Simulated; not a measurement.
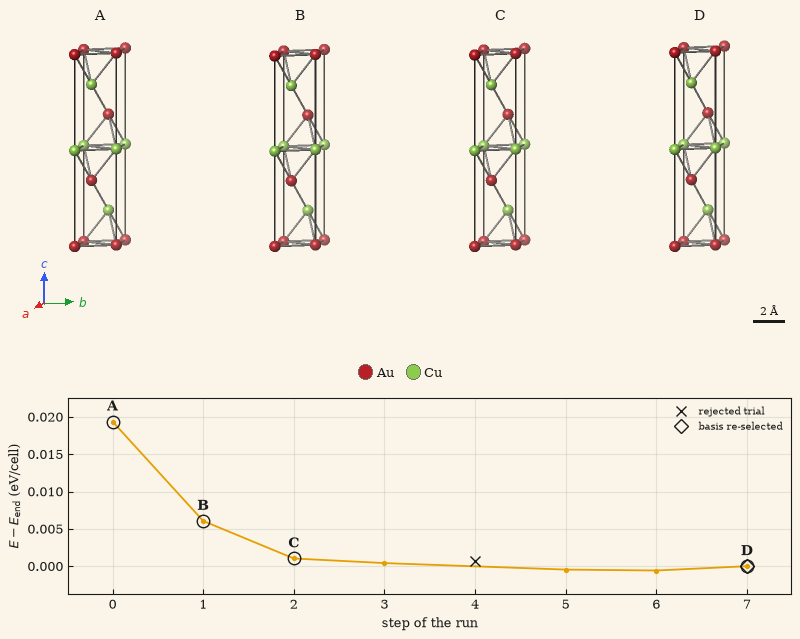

Frames of a relaxation of solid CuAu (set up in R-3m), marked on the history of the run. The picture is a ball-and-stick view of the conventional cell (3 times the calculation's cell), seen slightly off an axis. Lengths and directions refer to the drawn axes.

The run lets cell and atoms move.

All numbers below come from an electronic-structure code, Kohn-Sham DFT of a periodic cell, r2SCAN, built-in PAW.

Input file:
```yaml
crystal:
  lattice:
    - [1.4430568479, 0.8331492596, 4.2561707609]
    - [-1.4430568479, 0.8331492596, 4.2561707609]
    - [0.0, -1.6662985192, 4.2561707609]
  atoms:
    - { symbol: Au, position: [0.0, 0.0, 0.0] }
    - { symbol: Cu, position: [0.5, 0.5, 0.5] }
hamiltonian:
  xc: r2scan
  pseudopotentials: { kind: paw }
kpoints:
  mp_grid: { grid: [11, 11, 11] }
scf:
  occupations: { method: fermi_dirac, width: 0.05 }
output:
  forces: true
  stress: true
  eigenvalues: true
  write_density: true
  write_potential: true
  elf: true
  volumetric_format: npy
relax:
  f_tol: 0.01
  max_steps: 40
  cell: { stress_tol: 0.05 }
```

Launched with:
```bash
dft run input.yaml --threads 2 --pin off --max-ram 5632MiB --backend cpu --events-out ev --progress --plain --runs-dir out
```

> Describe the path.

Over 5 accepted moves (7 points after the start) the energy falls by 19.4 meV per cell of the calculation. All forces vanish by symmetry, so only the cell relaxes. Pressure: −4.73 GPa at the start and −0.02 GPa at the end. The line search rejected the trial step at point 4 of the run, counted from 0. The SCF was repeated once at an unchanged geometry on a basis and grid sized afresh for the cell, which shifted the energy by 0.6 meV per cell of the calculation at most. The atoms keep their places relative to the cell (all moves are under 0.005 Å). The drawn cell changes as follows: a = b 2.886 → 2.821 Å (−2.3 %), c 12.769 → 12.896 Å (+1.0 %); the volume changes by −3.5 %. Some distances before and after: Cu–Cu 2.886 → 2.821 Å, Au–Au 2.886 → 2.821 Å, Au–Cu 2.703 → 2.697 Å. The space group stays R-3m (No. 166). From step 0 to 1: volume −5.3 %, energy −13.3 meV per cell of the calculation. From step 1 to 2: volume +2.0 %, energy −5.0 meV per cell of the calculation. From step 2 to 7: volume −0.1 %, energy −1.0 meV per cell of the calculation.

Run time: the r2SCAN cell relaxation behind this (2 atoms in its input) took 69 s of wall time on 2 threads of Arm Neoverse V1, with a peak memory of 0.52 GiB. The host was shared, and the program was a development build.
